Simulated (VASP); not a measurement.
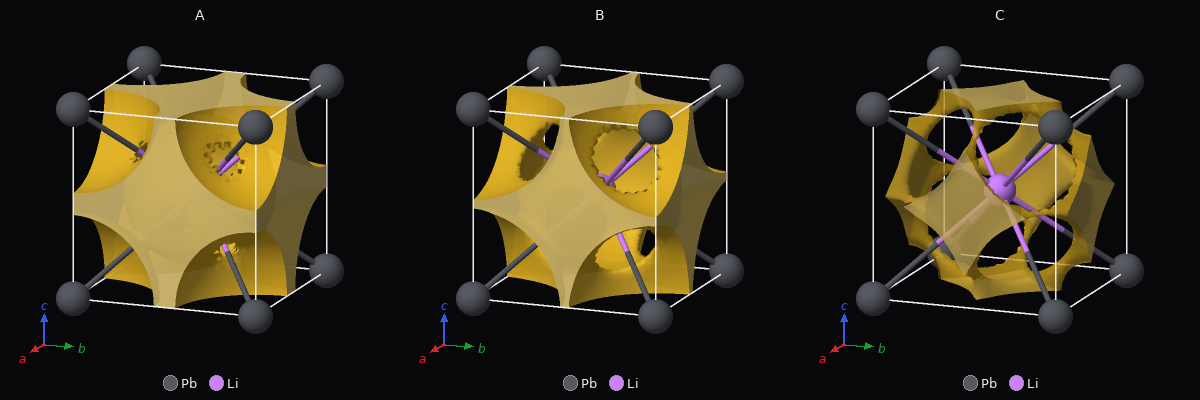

Three surfaces of the space that a probe's centre can reach in LiPb (Pm-3m, No. 221), computed for probe radii of 0.10, 0.20, 0.35 Å, in shuffled order. Pale faces close the region where the drawn box cuts it.

Hard-sphere model; covalent radii (Cordero): Pb 1.46 Å, Li 1.28 Å.

Origin of the cell: an entry of the Crystallography Open Database, as set up for an electronic-structure calculation.

```cif
data_structure
_symmetry_space_group_name_H-M 'P 1'
_symmetry_Int_Tables_number 1
_cell_length_a 3.5220
_cell_length_b 3.5220
_cell_length_c 3.5220
_cell_angle_alpha 90.000
_cell_angle_beta 90.000
_cell_angle_gamma 90.000
_cell_volume 43.69
loop_
_atom_site_label
_atom_site_type_symbol
_atom_site_fract_x
_atom_site_fract_y
_atom_site_fract_z
_atom_site_occupancy
Pb1 Pb 0.00000 0.00000 0.00000 1
Li1 Li 0.50000 0.50000 0.50000 1
```

Which panel belongs to which radius, and what does each show?

Answer. A: 0.10 Å, a three-dimensional network, 38 % of the volume. B: 0.20 Å, a three-dimensional network, 25 % of the volume. C: 0.35 Å, a three-dimensional network, 9 % of the volume. The larger the probe, the smaller the space left to it.

The PBE single point behind this (2 atoms in its input) took 8.8 s of wall time on one MPI rank of AMD EPYC 9R45 (Zen 5). Command: `mpirun -np 1 vasp_std > vasp.out`. The host was shared, so the time is rough.
